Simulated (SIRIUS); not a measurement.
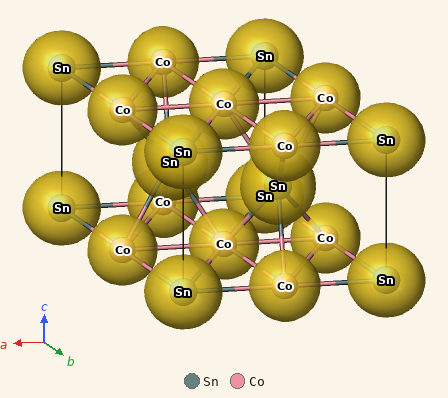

CoSn. Isosurface of the electron density at 0.6 e/Å³ (yellow), seen at an oblique angle. Sticks mark near contacts.

Space group P6/mmm; a structure from a database of computed crystals, not necessarily the ambient phase; spin-polarised.

The calculation used Kohn-Sham DFT of a periodic cell, PBEsol, all-electron FP-LAPW (SIRIUS).

What does this surface tell about the bonding?

Answer. At this value the density breaks into separate islands. It bridges none of the near contacts. It is pinched off along the sampled Co–Sn (2.58 Å) and Co–Co (2.62 Å) contacts. On the grid the lowest density along these lines, outside the cores, is 0.36 e/Å³ (Co–Sn, 2.58 Å) and 0.3 e/Å³ (Co–Co, 2.62 Å).

Cost: the PBEsol single point behind this (6 atoms in its input) took 14 min on one thread of Arm Neoverse V2. The host was shared with other jobs.
